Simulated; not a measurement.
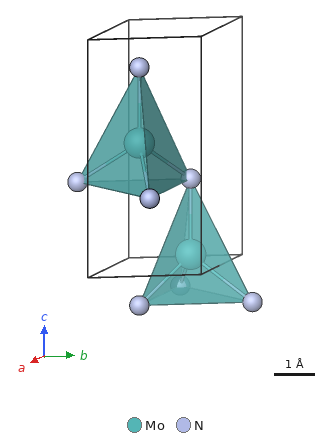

**Figure 1.** The input geometry (polyhedral view of the cell of the calculation, seen slightly off an axis; polyhedra are completed across the faces of the cell).

## Single-point calculation of MoN

System: MoN (P6₃mc, 4 atoms in the cell).
Method: DFT, PBEsol, plane waves, PAW, no spin polarisation.

The structure was made by swapping elements on the sites of another compound; it need not be a known phase. The run did not end well.

## Input
```yaml
crystal:
  lattice:
    - [2.9316859559, 0.0, 0.0]
    - [-1.465842978, 2.5389145138, 0.0]
    - [0.0, 0.0, 6.1971099444]
  atoms:
    - { symbol: Mo, position: [0.3333333333, 0.6666666667, 0.0336382471] }
    - { symbol: Mo, position: [0.6666666667, 0.3333333333, 0.5336382471] }
    - { symbol: "N", position: [0.3333333333, 0.6666666667, 0.3513617529] }
    - { symbol: "N", position: [0.6666666667, 0.3333333333, 0.8513617529] }
basis:
  ecutwfc: 420
kpoints:
  mp_grid: { grid: [18, 18, 8] }
hamiltonian:
  xc: pbesol
scf:
  occupations: { method: gaussian, width: 0.1 }
  max_iter: 1
output:
  forces: true
  eigenvalues: true
  stress: true
```

Hardware: 1 thread of Intel Xeon (Granite Rapids), 192 GiB of memory available, shared host.

Command:
```bash
dft run input.yaml --threads 1 --pin off --max-ram 2560MiB --backend cpu --events-out ev --progress --plain --runs-dir out
```

## What the program printed
```
Engine: dft, x86_64-unknown-linux-gnu
Pseudopotentials: kind: paw
Pseudopotential: Mo, paw, valence charge 14, recommended cutoff 420 eV (normal), Mo.paw
Pseudopotential: N, paw, valence charge 5, recommended cutoff 420 eV (normal), N.paw
Functional definition: PBEsol
  exchange = pbesol_x
  correlation = pbesol_c
Crystal: 4 atoms, lattice volume = 46.127 Å³
Basis set: ecut = 420 eV, 909 PW (Γ), exchange–correlation on 40×40×90 points (8 copies of the dense FFT grid, shifted against one another)
Bands: 23, of which v1, the nominal top of the filled ones, is band 19 counted from 1 (18 counted from 0)
Symmetry: 12 space group operations
Space group: P63mc (ITA 186), of the structure as read, at distance tolerance 3.6e-5 Å
k-points: 185 of 2592 (time reversal used)
Non-local potential: Mo, projectors of the file, l = 0: 3, l = 1: 2, l = 2: 2, l = 3: 1
Non-local potential: N, projectors of the file, l = 0: 2, l = 1: 2, l = 2: 1
PAW form: soft (Blöchl's): semilocal exchange-correlation on the pseudo side does not see the compensation charge
PAW frozen core: Mo, regenerated for the run's functional, and the local potential with it (the file was generated under x = pbe(κ = 0.804, μ = 0.2195149727645171), c = pbe(β = 0.06672455060314922))
PAW frozen core: N, regenerated for the run's functional, and the local potential with it (the file was generated under x = pbe(κ = 0.804, μ = 0.2195149727645171), c = pbe(β = 0.06672455060314922))
PAW one-centre angular grid: Mo, 590 points (default); XC on 64 Gauss nodes
PAW one-centre angular grid: N, 110 points (default); XC on 64 Gauss nodes
Initial density: superposition of atomic densities (neutral atoms: chi_scale 0, normalization atom), corrected by the library's trained network
Initial wavefunctions: pseudopotential atomic-orbital guess
Functional: x = pbesol(κ = 0.804, μ = 0.12345679012345678), c = pbesol(β = 0.046)
SCF iter   1: F=—  HF=-10553.036272 eV  |F-HF|=—  |Δ(HF+E_count)|=         —  Δρ=1.36e-2  dr2=5.71e-2  ethr=1.77e-3  ⟨swp⟩=3.7  Hψ=39092  notcnv=0
preconditioner: auto → Kerker (q_TF=auto, 2.642 Å⁻¹)  [metal: Δε(μ)=0.010 eV  Ē_g=7.874 eV  σ=0.100 eV  W_gap=0.06  n_scr=10 (ndim 8)  ℏωp=25.6 eV  f_vac=0.000  D(μ)=2.82/eV (n_scr^D=36)]
Error: did not converge after 1 iterations: dr2 = 5.71e-2 (threshold 1.00e-7), under the density mixer `msr1`, which `scf.mixing.algorithm: auto` chose by the deck's other keys (type `scf.mixing.algorithm: msr1` to keep it); raise `scf.max_iter`, which need not help a stalled SCF, or adjust the mixing (`scf.mixing`) or, under a smearing, its width (`scf.occupations.width`, in either direction: another width is another result); this SCF holds its density and magnetisation to the symmetry operations that it keeps, and cannot end on a state that breaks one of them: if the state sought breaks one, re-run with `crystal.symmetry.detect: false`, without `crystal.symmetry.time_reversal: true`, on a non-collinear deck whose state breaks time reversal, with `crystal.symmetry.time_reversal: false` beside it (there exact exchange or a DFT+U term alone can polarise the run; a magnetic state wants starting moments), where the deck allows it (that run may end on another state, and need not converge either); this run sums exchange and correlation on more points than the dense box has (`basis.xc_grid`), where a deck that converges on the dense box may not converge: try another level (where the key is left out runs that use forces, runs that use the stress, dielectric runs by a finite field, finite-displacement phonons, runs of phonons.displacement_patterns under a GGA or a meta-GGA, phonons by method: dfpt, dielectric runs by the response, runs on support functions, runs on PAW files under a meta-GGA or a hybrid on one, runs at kind: all_electron or under a hybrid on a GGA, runs under a text's formulas of a gradient, and runs on PAW files that evaluate rPW86 or Becke's exchange or LYP's correlation can take a finer level, which can go by the root key accuracy; a number is taken as typed), or, where it is served, `1`, the dense box, on which forces and the stress change with where the atoms sit on the grid; a lower level also moves a field's Born charges, by the response (dielectric, § Limitations, in the input reference) or by a finite field; under a meta-GGA, try another mixer (`scf.mixing.algorithm: anderson` or `broyden`); mind that the stability of the state on which such a run converges can go unchecked at the default of `scf.lower_state_search`; see `basis.xc_grid`, Limitations — the other mixer that `auto` picks from is left to try (`scf.mixing.algorithm: broyden`); it can need more iterations, either can converge an SCF that the other leaves open, and the two can end on different states; the input reference at `scf.mixing.algorithm` says more, and from which start to try it
```

## What the run reported

```csv
quantity,value
outcome,not converged
space group (tolerance 0.01 Å),P6₃mc (186)
wall time,3.7 s
peak memory,0.46 GiB
```

## Diagnosis

A setting was made wrong on purpose: too few SCF iterations. The cap is below what the field needs. The run did not converge: “did not converge after 1 iterations: dr2 = 5.71e-2 (threshold 1.00e-7), under the density mixer `msr1`, which `scf.mixing.algorithm: auto` chose by the deck's other keys (type `scf.mixing.algorithm: msr1` to keep it) …” Its last values are not results.
